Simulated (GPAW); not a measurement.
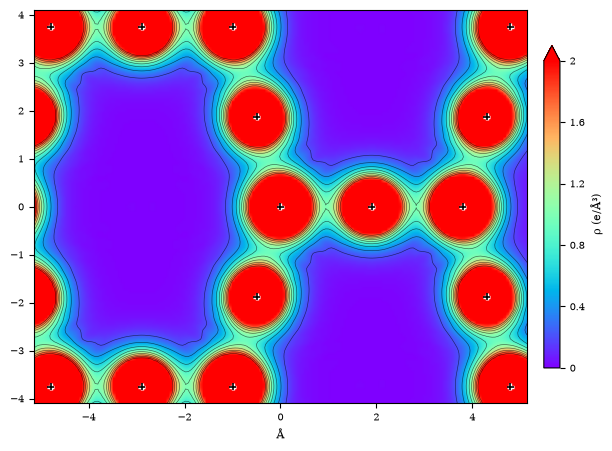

The valence electron density on a plane through atoms (crosses mark nuclei in the plane).

Theory: GPAW 26.7.0, Kohn-Sham DFT of a periodic cell, PBEsol, PAW data sets made by gpaw-setup for the functional.

Candidates:
A. BeSe, a = 5.07 Å, b = 5.07 Å, c = 5.07 Å, α = 90.00°, β = 90.00°, γ = 90.00°. Space group F-43m; computed pressure about 3 GPa in this cell.
B. BN, a = 2.55 Å, b = 2.55 Å, c = 4.23 Å, α = 90.00°, β = 90.00°, γ = 120.00°. Space group P6₃mc; a cell that goes back to a database of computed crystals (as listed there, or changed since), not necessarily the ambient phase; computed pressure about −7 GPa in this cell.
C. Ta₂O₅, a = 5.30 Å, b = 5.30 Å, c = 9.59 Å, α = 90.00°, β = 90.00°, γ = 90.00°. Space group I4/mmm; a cell that goes back to a database of computed crystals (as listed there, or changed since), not necessarily the ambient phase; computed pressure about −4 GPa in this cell.

Q: Which system is this?

A: Candidate C: Ta₂O₅ on the (110) plane of the conventional cell, which holds Ta and O. Ta–O (1.90 Å): ρ at the midpoint is about 1 e/Å³. Ta–O (1.94 Å): ρ is about 0.93 e/Å³ halfway.

Time and hardware: 3 timed runs behind this (PBEsol single point; inputs of 2 to 7 atoms) needed 16 s to 6 min of wall time each, on one thread of Arm Neoverse V1 or Arm Neoverse V2. The hosts were shared with other jobs.
